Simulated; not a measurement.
Input structure:

Space group P-3m1 (No. 164). a = 3.936 Å, b = 3.936 Å, c = 5.536 Å, α = 90.00°, β = 90.00°, γ = 120.00°
```csv
atom,site,symmetry,x,y,z
Zr,1a,-3m.,0.0000,0.0000,0.0000
S,2d,3m.,0.3333,0.6667,0.2649
```

Work out the structure from the coordinates.

Answer. The compound is ZrS2. Space group: P-3m1 (No. 164). Lattice: primitive hexagonal. Among the common structure types it is cadmium iodide (CdI₂, 1T) type. It has 3 atoms to the cell (1 Zr, 2 S). Zr is linked to six S in an octahedral arrangement at 2.70 Å. The coordination shell of S holds three Zr in a trigonal pyramidal arrangement at 2.70 Å. The contacts within bonding distance build ZrS2 layers parallel to (001).

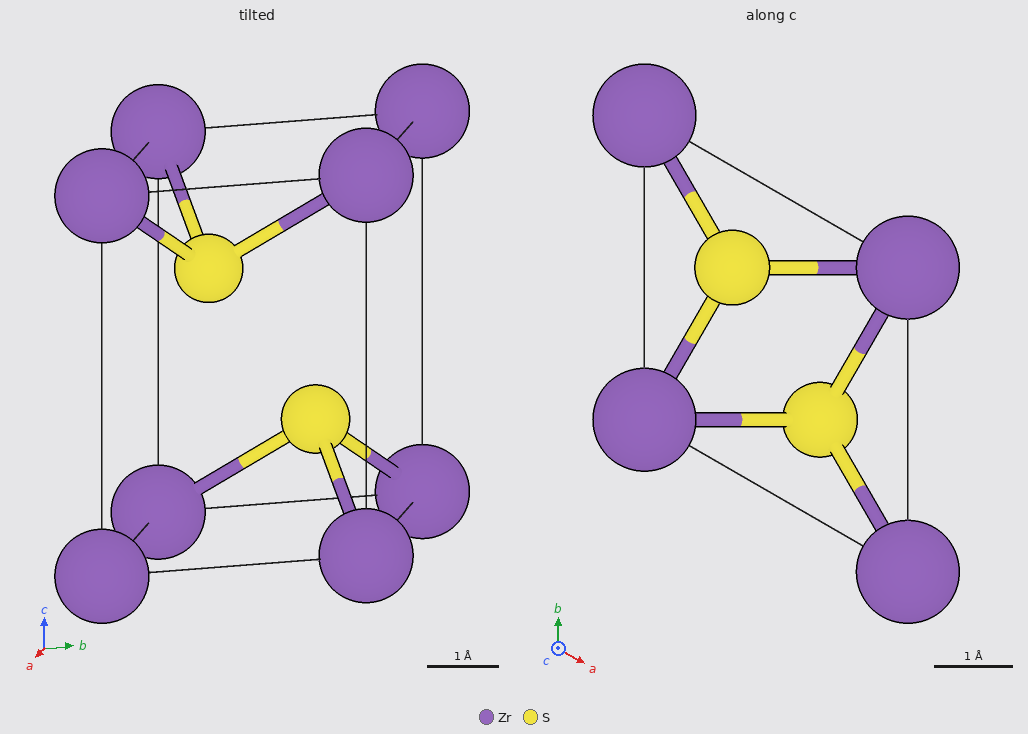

A ball-and-stick rendering, viewed slightly off an axis and along the c axis. The conventional unit cell is outlined; an atom on or near a face, edge or corner is repeated at each equivalent position. Colours: zirconium purple, sulfur yellow.

It goes back to a structure as deposited in the Crystallography Open Database. The cell was then strained or its atoms displaced on purpose. It went into a calculation with the program.

At this level of theory the run's own cell isn't at rest (stretched, at -14 GPa and forces up to 1.5 eV/Å), so its distances can differ from those at equilibrium, the more so the softer the solid.

Time and hardware: the PBEsol+D3(BJ) single point behind this (3 atoms in its input) took 7.7 s (wall time) on one thread of Arm Neoverse V1, with a peak memory of 0.39 GiB. The command was `dft run input.yaml --threads 1 --pin off --max-ram 2560MiB --backend cpu --events-out ev --progress --plain --runs-dir out`. The host was shared, and the program was a development build.
